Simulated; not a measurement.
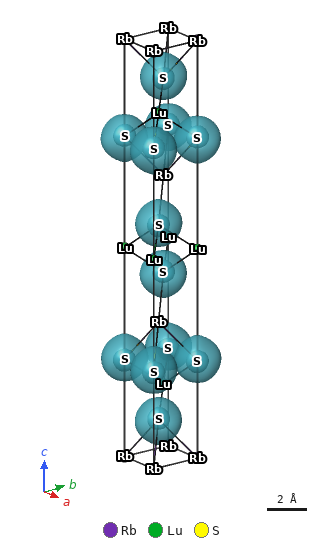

Figure. RbLuS2. Isosurface of the ELF at 0.75 (cyan), seen slightly off an axis. Only the valence region is drawn (cores and ρ < 0.01 e/Å³ removed). Sticks mark near contacts.

Space group R-3m; computed pressure about 7 GPa in this cell.

Level of theory: DFT, PBEsol, PAW with the program's default frozen-core files, scalar-relativistic; relaxation of cell and atoms.

Core electrons are frozen (PAW), and the valence fields are smoothed inside the atomic spheres.

### What do the ELF domains correspond to?

The surface consists of six regions wrapped around S (the valence shell of each), counted in one cell of 12 atoms. Any copies at cell faces, edges or corners count once.

Values along the shortest contacts:
Lu–S (2.62 Å): the ELF peaks at about 0.85 in the valence shell of S, 0.8 Å from its nucleus, and is about 0.30 at the midpoint. Rb–S (3.10 Å): the ELF peaks at about 0.85 in the valence shell of S, 0.9 Å from its nucleus, and drops to about 0.10 between the two atoms: an ionic contact with no shared pair.

Timing: the PBEsol relaxation behind this (4 atoms in its input) took 17 s (wall time) on one thread of Intel Xeon 6975P-C (Granite Rapids), with a peak memory of 0.47 GiB. The host was shared, so the time is rough. The program was a development build.
